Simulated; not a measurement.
## C$_{20}$H: single-point calculation (part 2 of 2)

The same run, continued: C$_{20}$H (slab, 42 atoms in the cell); DFT LDA, scalar-relativistic, plane waves, PAW, PAW set soft_1, no spin polarisation; cutoff 420 eV, 4×4×1 k-mesh, Gaussian smearing of 0.05 eV. The structure derives from an entry of the Crystallography Open Database.

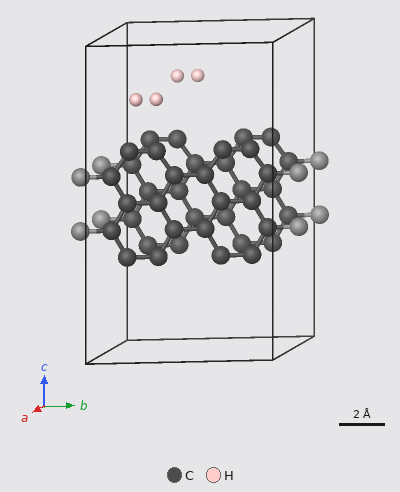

Fig. 1: The structure (ball-and-stick view of the cell of the calculation, with the vacuum cut short, seen slightly off an axis; neighbours outside the cell are drawn fainter). An atom can appear more than once, as a periodic image.

### The program's output, continued
```
SCF iter   1: F=—  HF=-9736.180445 eV  |F-HF|=—  |Δ(HF+E_count)|=         —  Δρ=7.31e-2  dr2=6.67e1  ethr=3.10e-3  p=0.000 e·Å  D=3.19e-7 V/Å  ΔV_dip=-0.00 eV  dr2_dipole=1.87e-1  V_vac-E_F(+/−)=8.52/8.52 eV  ⟨swp⟩=7.0  Hψ=6267  notcnv=0  defer=187
efield: sawtooth ramp at fractional position 0.8177 (placed from the atoms, in the widest stretch of the axis that holds none; the zero of the levels goes with the place), width 0.0400; the density the first Hamiltonian is built on has a dipole p = 0.000 e·Å; the dipole correction subtracts the counter field D = 3.19e-7 V/Å, which shifts the + side's vacuum level by -0.00 eV against the − side's; the planar-averaged density in the ramp window peaks in size at 9.8e-7 e/Å³
preconditioner: auto → LDOS  [metal: Δε(μ)=0.055 eV  Ē_g=14.496 eV  σ=0.050 eV  W_gap=0.45  n_scr=162 (ndim 8)  ℏωp=13.2 eV  f_vac=0.618  D(μ)=4.98/eV (n_scr^D=8)  β→1.0]
SCF iter   2: F=—  HF=-9717.036493 eV  |F-HF|=—  |Δ(HF+E_count)|=    1.91e1  Δρ=3.59e-2  dr2=2.26e1  ethr=3.10e-3  p=0.978 e·Å  D=1.38e-1 V/Å  ΔV_dip=-3.15 eV  dr2_dipole=6.80e-1  V_vac-E_F(+/−)=3.46/6.61 eV  ⟨swp⟩=4.0  Hψ=3279  notcnv=0  defer=348
SCF iter   3: F=—  HF=-9708.884733 eV  |F-HF|=—  |Δ(HF+E_count)|=    8.15e0  Δρ=6.70e-3  dr2=1.32e0  ethr=3.10e-3  p=0.351 e·Å  D=4.96e-2 V/Å  ΔV_dip=-1.13 eV  dr2_dipole=9.72e-2  V_vac-E_F(+/−)=5.79/6.92 eV  ⟨swp⟩=3.1  Hψ=2594  notcnv=0  defer=342
SCF iter   4: F=—  HF=-9708.541190 eV  |F-HF|=—  |Δ(HF+E_count)|=   3.44e-1  Δρ=1.80e-3  dr2=9.16e-2  ethr=8.16e-4  p=0.341 e·Å  D=4.83e-2 V/Å  ΔV_dip=-1.10 eV  dr2_dipole=2.08e-2  V_vac-E_F(+/−)=5.72/6.82 eV  ⟨swp⟩=2.1  Hψ=1883  notcnv=0  defer=342
SCF iter   5: F=—  HF=-9708.532211 eV  |F-HF|=—  |Δ(HF+E_count)|=   8.98e-3  Δρ=8.54e-4  dr2=2.84e-2  ethr=5.66e-5  p=0.324 e·Å  D=4.59e-2 V/Å  ΔV_dip=-1.05 eV  dr2_dipole=7.45e-3  V_vac-E_F(+/−)=5.70/6.75 eV  ⟨swp⟩=2.0  Hψ=1565  notcnv=0  defer=342
SCF iter   6: F=—  HF=-9708.528197 eV  |F-HF|=—  |Δ(HF+E_count)|=   4.01e-3  Δρ=2.94e-4  dr2=6.80e-3  ethr=1.76e-5  p=0.304 e·Å  D=4.30e-2 V/Å  ΔV_dip=-0.98 eV  dr2_dipole=2.51e-3  V_vac-E_F(+/−)=5.73/6.71 eV  ⟨swp⟩=2.0  Hψ=1367  notcnv=0  defer=342
SCF iter   7: F=—  HF=-9708.527587 eV  |F-HF|=—  |Δ(HF+E_count)|=   6.10e-4  Δρ=1.26e-4  dr2=5.54e-4  ethr=4.20e-6  p=0.283 e·Å  D=4.01e-2 V/Å  ΔV_dip=-0.91 eV  dr2_dipole=1.03e-4  V_vac-E_F(+/−)=5.77/6.68 eV  ⟨swp⟩=2.0  Hψ=1062  notcnv=0  defer=342
SCF iter   8: F=—  HF=-9708.527606 eV  |F-HF|=—  |Δ(HF+E_count)|=   1.83e-5  Δρ=4.14e-5  dr2=2.45e-5  ethr=3.42e-7  p=0.281 e·Å  D=3.97e-2 V/Å  ΔV_dip=-0.90 eV  dr2_dipole=1.39e-7  V_vac-E_F(+/−)=5.77/6.68 eV  ⟨swp⟩=2.1  Hψ=1523  notcnv=0  defer=342
SCF iter   9: F=—  HF=-9708.527655 eV  |F-HF|=—  |Δ(HF+E_count)|=   4.91e-5  Δρ=1.24e-5  dr2=7.12e-6  ethr=1.51e-8  p=0.282 e·Å  D=3.99e-2 V/Å  ΔV_dip=-0.91 eV  dr2_dipole=6.44e-7  V_vac-E_F(+/−)=5.77/6.68 eV  ⟨swp⟩=2.0  Hψ=1805  notcnv=0  defer=342
SCF iter  10: F=—  HF=-9708.527655 eV  |F-HF|=—  |Δ(HF+E_count)|=   4.34e-7  Δρ=5.63e-6  dr2=9.25e-7  ethr=4.39e-9  p=0.282 e·Å  D=3.99e-2 V/Å  ΔV_dip=-0.91 eV  dr2_dipole=5.69e-8  V_vac-E_F(+/−)=5.77/6.68 eV  ⟨swp⟩=2.0  Hψ=1430  notcnv=0  defer=342
SCF iter  11: F=—  HF=-9708.527655 eV  |F-HF|=—  |Δ(HF+E_count)|=   2.54e-7  Δρ=3.02e-6  dr2=2.15e-7  ethr=5.71e-10  p=0.282 e·Å  D=3.99e-2 V/Å  ΔV_dip=-0.91 eV  dr2_dipole=2.32e-9  V_vac-E_F(+/−)=5.77/6.68 eV  ⟨swp⟩=2.0  Hψ=1617  notcnv=0  defer=342
SCF iter  12: F=-9708.527655 eV  HF=-9708.527655 eV  |F-HF|=2.09e-8  |Δ(HF+E_count)|=   1.28e-7  Δρ=1.34e-6  dr2=4.74e-8  ethr=6.17e-11  p=0.282 e·Å  D=3.99e-2 V/Å  ΔV_dip=-0.91 eV  dr2_dipole=3.56e-10  V_vac-E_F(+/−)=5.77/6.68 eV  ⟨swp⟩=37.5  Hψ=14866  notcnv=0
SCF 1 converged in 12 iterations: F = -9708.527655 eV  dr2 = 4.74e-8
  greatest PAW one-centre occupation: 0.681 electrons in one spin orbital (limit 2), on the C atom at site 38 (counted from 0), in its partial waves of l = 0
WARN: The output density's exchange-correlation potential varies sharply where the density is thin. Do not read a vacuum level from v_tot or v_xc, or from such a field of the output density. On a cell that repeats whose density bears no net charge and no dipole along the vacuum's axis use v_es (v_loc + v_h of the components); under efield.dipole_correction with no amplitude use v_es + v_field, which holds any external_charges[].barrier, or the levels of the report's work_function block, which leave it out; under a non-zero efield.amplitude the vacuum is tilted and has no level; on a cell that repeats and bears such a dipole with no correction it is tilted too, and efield.dipole_correction with no amplitude gives each side of its ramp a level where efield: is served; in a cell that repeats whose density bears a net charge (total_charge, or a fill off its count) it is curved and has none; of a slab under crystal.periodic whose density bears no net charge use v_es, which has a level on each side, short of where the two are joined; of another it falls or rises all the way out and has none; of a slab beside external_charges read slab_vacuum_level instead, which it has where they leave it neutral. The grid or the basis barely resolves most such structure, and the values can differ between equally converged runs; as a rule a tighter scf.convergence.dr2_threshold does not remove it. Where the density itself ripples (under the LDA too) a higher basis.ecutwfc lessens it. The files hold the spikes' plane waves up to the density's cutoff. Files: v_tot_of_output_density and the like, and their columns of v_z.tsv (output.write_potential); v_xc_of_output_density and the like, and their columns of v_comp_z.tsv (output.write_potential_components). Measured: with its Gaussian average of σ = 0.25 Å subtracted twice, the exchange-correlation potential is over 0.1 eV at 380 of the grid points where the equally averaged density (valence and model cores) is under 1e-3 e/Å³, and 0.347 eV at the most among them, at an averaged density of 4.5e-5 e/Å³. The input density's (outcome.potential() and, of a run that writes arrays, v_tot and v_xc) is over 0.1 eV, so measured, at 404 points of its own thin density, 0.347 eV at the most. See output.write_potential in the manual, Limitations
SCF converged after 12 iterations
Free energy (F): -9708.527655 eV
Harris-Foulkes:  -9708.527655 eV  (|F-HF|=2.09e-8)
Internal energy: -9708.510022 eV  (E = F + TS)
E sigma→0 (E₀):  -9708.518838 eV
Entropy (-TS):   -0.017634 eV (-0.420 meV/atom)
Fermi energy:    -2.721379 eV
Dipole field:    D = 0.039899 V/Å  (p = 0.281960 e·Å, saw-weighted, corrected)
Work function:   Φ+ = 5.7689 eV   Φ− = 6.6782 eV
Levels:          The Fermi level and band energies are counted from a zero that moves with the ramp; work functions are not
--- Per-component energies (eV) ---
  E_band       = -1737.158635
  E_kinetic    = 3510.781697
  E_local      = -90447.367965  (includes V_loc(G=0)·N_el)
  E_nonlocal   = 992.434086
  E_hartree    = 43411.877370
  E_xc         = -1843.495808
  E_vxc        = -2278.220123  (∫ρ·V_xc dr)
  E_paw        = -3704.442769  (= ΣΔE_a)
  E_vpaw       = -346.374224  (= ΣTr[D̂ρ^β])
  E_aug_tail   = -0.001207  (compensation charges beyond the density's cutoff)
  E_efield     = 0.005625  (sawtooth field / dipole correction)
  E_vefield    = 7.825229  (∫n·V_field dr)
  E_ewald      = 38369.185651
  E_core_change = 2.513299  (= ΣΔE_core)
  E_smearing   = -0.017634  (= −TS)
  E_closure    = -0.000000  (closes the sum)
  Σ components = -9708.527655   (vs F -9708.527655, Δ=0.00e0)
--- Forces (eV/Å), atoms counted from 1 ---
  atom   1  C     -2.69044074     6.33198434     1.16501127
  atom   2  C     -2.69642040     6.32902436     1.16641012
  atom   3  C     -2.69301636     6.33227896     1.16513333
  atom   4  C     -2.69601738     6.33076521     1.16662079
  atom   5  C      2.69014569    -6.33291075     1.16644846
  atom   6  C      2.69676726    -6.32826053     1.16523609
  atom   7  C      2.69284293    -6.33300671     1.16508929
  atom   8  C      2.69552932    -6.33065399     1.16697791
  atom   9  C     -0.17359660     0.41347234    -1.17239347
  atom  10  C     -0.17610432     0.41308618    -1.17339463
  atom  11  C     -0.17291092     0.41147144    -1.17160344
  atom  12  C     -0.17640472     0.41198738    -1.17501172
  atom  13  C      0.17308610    -0.41076113    -1.17265615
  atom  14  C      0.17600579    -0.41270752    -1.17323366
  atom  15  C      0.17534574    -0.41019489    -1.17244364
  atom  16  C      0.17555983    -0.41273692    -1.17425016
  atom  17  C     -0.00608295    -0.00954244     0.00771548
  atom  18  C     -0.00802972    -0.00291759     0.01074919
  atom  19  C     -0.00538651    -0.00094204     0.00395835
  atom  20  C     -0.00820211    -0.00174689     0.01102947
  atom  21  C      0.00745940     0.00074900     0.01042436
  atom  22  C      0.00778599     0.00085436     0.01211961
  atom  23  C      0.01182885     0.00437682     0.00302559
  atom  24  C      0.00737479     0.00191859     0.01173877
  atom  25  C     -0.01129649     0.02593586     0.00840196
  atom  26  C     -0.00355690     0.02439711    -0.00696992
  atom  27  C      0.00153075     0.00570771     0.00012167
  atom  28  C     -0.00367325     0.01729824    -0.01268276
  atom  29  C      0.00062544    -0.00359878    -0.01283629
  atom  30  C      0.00533043    -0.02364428    -0.00971385
  atom  31  C     -0.00328972    -0.00817878     0.00047177
  atom  32  C     -0.00090239    -0.02097634    -0.01010128
  atom  33  C      0.00847071    -0.00961480     0.02014458
  atom  34  C      0.00607823    -0.00543494     0.01713672
  atom  35  C     -0.01662109    -0.00405806    -0.02647412
  atom  36  C      0.01203532    -0.00573798     0.00422251
  atom  37  C      0.00375981    -0.01957609    -0.00586283
  atom  38  C     -0.01066313    -0.00260245     0.00163190
  atom  39  C     -0.02923127    -0.01092113    -0.02408688
  atom  40  C     -0.01029272     0.00786343     0.00803994
  atom  41  H     -1.21260414     2.93241058     0.01143788
  atom  42  H      1.25719744    -2.89483997     0.02318518
  max |Σ_I F_I| component: 1.23e-3 eV/Å
--- Band table (eV; the first three rows and the last of 10) ---
  k-point 0: bands = ["-21.4842", "-21.1557", "-20.0909", "-19.9447", "-19.8243", "-19.6736", "-19.6137", "-19.3132", "-18.3576", "-18.2217", "-17.8962", "-17.7554", "-16.8520", "-16.6253", "-16.0434", "-16.0152", "-15.9237", "-15.8825", "-15.4679", "-15.4322", "-14.5398", "-14.5156", "-14.3192", "-14.2136", "-14.1286", "-14.0283", "-12.7295", "-12.6578", "-11.6552", "-11.5791", "-11.4229", "-11.3934", "-11.3838", "-11.3340", "-10.7162", "-10.6823", "-10.5033", "-10.2815", "-10.2590", "-9.8368", "-9.7747", "-9.1722", "-9.1676", "-8.9669", "-8.9168", "-8.8868", "-8.8308", "-8.5586", "-8.4362", "-8.3330", "-8.2041", "-8.0485", "-8.0367", "-7.8709", "-7.8061", "-7.6405", "-7.5251", "-7.3798", "-7.2529", "-6.7146", "-6.6474", "-6.5410", "-6.4365", "-5.7268", "-5.6660", "-5.5731", "-4.9907", "-4.9160", "-4.9095", "-4.7873", "-4.5235", "-4.3193", "-4.2334", "-4.1089", "-4.1043", "-3.8872", "-3.7106", "-3.6323", "-3.5392", "-2.9174", "-2.7544", "-2.7107", "-2.2069", "-2.0894", "-2.0106", "-1.7514", "-1.5533", "-1.4641", "-1.3977", "-1.0720", "-0.8468", "-0.5997", "-0.4242", "-0.2290", "0.5947", "1.0907", "1.2131", "1.7161", "1.8008", "2.1896", "2.4090", "2.6885", "2.8006", "2.9316", "3.4159", "3.6127", "3.9267", "4.0654", "4.1455", "4.4093", "4.5457", "4.6895", "4.7662", "4.8237", "4.8551", "5.2606", "5.3459", "5.3591", "5.4169", "5.4386", "5.6087", "5.7434", "5.8521"]
  k-point 1: bands = ["-21.3874", "-21.0722", "-20.6265", "-20.4087", "-19.5230", "-19.2354", "-19.1577", "-19.0703", "-18.7435", "-18.5582", "-17.3331", "-17.2545", "-17.0839", "-17.0702", "-16.6390", "-16.4606", "-16.1504", "-15.9914", "-15.4151", "-15.4099", "-14.4064", "-14.3075", "-13.8475", "-13.7790", "-13.5654", "-13.5620", "-12.8903", "-12.8156", "-12.2818", "-12.2476", "-11.3765", "-11.3196", "-11.2891", "-11.2758", "-10.6168", "-10.5817", "-10.4975", "-10.4715", "-10.3586", "-9.5663", "-9.5258", "-9.4434", "-9.4399", "-9.3490", "-9.3423", "-9.2256", "-8.5400", "-8.4750", "-8.4250", "-8.3730", "-7.8713", "-7.8575", "-7.8320", "-7.7874", "-7.7757", "-7.5639", "-7.5137", "-7.4144", "-7.0583", "-6.6553", "-6.6210", "-6.5878", "-6.0993", "-5.6018", "-5.5810", "-5.0458", "-5.0239", "-4.9808", "-4.8646", "-4.8438", "-4.8261", "-4.5978", "-4.3602", "-4.2346", "-4.1288", "-4.0937", "-3.8792", "-3.8406", "-3.7061", "-3.2800", "-3.1283", "-2.6235", "-2.5131", "-1.7757", "-1.7005", "-1.5894", "-1.5716", "-1.0499", "-1.0228", "-0.7832", "-0.6630", "-0.4357", "-0.0614", "0.0330", "0.6064", "0.6355", "1.0324", "1.1849", "1.4916", "2.4360", "2.5425", "2.6260", "2.7886", "2.9933", "3.1716", "3.3524", "3.5995", "3.7903", "4.1325", "4.2403", "4.3834", "4.6017", "4.7311", "4.8335", "4.9150", "4.9760", "5.0192", "5.3600", "5.6023", "5.6285", "5.7112", "5.7449", "5.9679"]
  k-point 2: bands = ["-21.1011", "-21.0970", "-20.8243", "-20.8200", "-19.2611", "-19.2560", "-19.0132", "-19.0078", "-18.1047", "-18.1039", "-18.0954", "-18.0943", "-16.6671", "-16.6611", "-16.5670", "-16.5617", "-16.2038", "-16.2028", "-16.0825", "-16.0821", "-13.4588", "-13.4547", "-13.4461", "-13.4407", "-13.0603", "-13.0567", "-13.0286", "-13.0247", "-12.6468", "-12.6459", "-12.5728", "-12.5726", "-10.5497", "-10.5486", "-10.5093", "-10.5089", "-10.1909", "-10.1861", "-10.1776", "-10.1706", "-9.9303", "-9.9277", "-9.5650", "-9.5635", "-9.5596", "-9.5575", "-8.1789", "-8.1749", "-8.0532", "-8.0484", "-8.0135", "-8.0083", "-8.0059", "-8.0042", "-7.5671", "-7.5661", "-7.5642", "-7.5640", "-6.6582", "-6.4282", "-6.4218", "-5.7530", "-5.7514", "-5.7481", "-5.7439", "-5.4097", "-5.3915", "-5.0490", "-4.9242", "-4.7722", "-4.7633", "-4.4095", "-4.4043", "-4.2956", "-4.2937", "-4.1320", "-4.1257", "-3.8090", "-3.8085", "-3.8023", "-3.8019", "-2.0931", "-2.0898", "-2.0666", "-2.0658", "-1.2375", "-1.2271", "-1.1974", "-1.1859", "-0.2764", "-0.2690", "0.1203", "0.1218", "0.7164", "0.7185", "0.7209", "0.7227", "1.0782", "1.0792", "1.4160", "1.4247", "2.3876", "3.1954", "3.2075", "3.4115", "3.7523", "3.9587", "3.9895", "4.0560", "4.0603", "4.0757", "4.1685", "4.2504", "4.2919", "4.7876", "4.9714", "5.0539", "5.3526", "5.5072", "5.6792", "5.7711", "6.0473", "6.0498"]
  k-point 9: bands = ["-21.0435", "-21.0424", "-20.8846", "-20.8833", "-19.2057", "-19.2043", "-19.0704", "-19.0687", "-18.2188", "-18.2186", "-17.9734", "-17.9732", "-16.6601", "-16.6589", "-16.5849", "-16.5826", "-16.1603", "-16.1598", "-16.1096", "-16.1092", "-13.4604", "-13.4603", "-13.4473", "-13.4444", "-13.0789", "-13.0784", "-12.9953", "-12.9942", "-12.6408", "-12.6407", "-12.5786", "-12.5784", "-10.5556", "-10.5547", "-10.5093", "-10.5091", "-10.1879", "-10.1872", "-10.1780", "-10.1739", "-9.6057", "-9.6045", "-9.5717", "-9.5714", "-9.5433", "-9.5426", "-8.6076", "-8.6063", "-8.0229", "-8.0182", "-8.0162", "-8.0149", "-7.7185", "-7.7120", "-7.5716", "-7.5709", "-7.5594", "-7.5586", "-6.8792", "-6.8478", "-6.6142", "-6.4967", "-6.4938", "-5.1408", "-5.1302", "-5.0893", "-5.0285", "-4.9149", "-4.8846", "-4.8309", "-4.8296", "-4.7574", "-4.7236", "-4.4124", "-4.4104", "-4.0030", "-3.9994", "-3.8917", "-3.8885", "-3.5050", "-3.5044", "-2.2146", "-2.2113", "-1.9554", "-1.9532", "-1.3561", "-1.3358", "-1.1011", "-1.0898", "-0.2669", "-0.2621", "0.1984", "0.1995", "0.4459", "0.4499", "0.7890", "0.7901", "1.4094", "1.4145", "1.5388", "1.5410", "2.4685", "3.4628", "3.5402", "3.6191", "3.6673", "4.0806", "4.1096", "4.2612", "4.2761", "4.4126", "4.4461", "4.6375", "4.6458", "4.8150", "4.9361", "5.3016", "5.3338", "5.3719", "5.3988", "5.4751", "5.5493", "5.9419"]
```

### Results in brief

- outcome: converged
- electrons treated: 162
- free energy: −9708.5277 eV
- work function, top face: 5.77 eV
- work function, bottom face: 6.68 eV
- Fermi energy: −2.721 eV
- gap on the k-point mesh: none (metallic)
- work function (upper face): 5.77 eV
- largest force (length of the vector): 6.980 eV/Å
- hardware: 4 threads of Arm Neoverse N1, 98 GiB of memory available, shared host
- wall time: 1.9 min (CPU time 7.5 min)
- peak memory: 3.3 GiB

Warnings of the run: the PAW datasets were made with another functional; the exchange-correlation potential is rough where the density is thin.
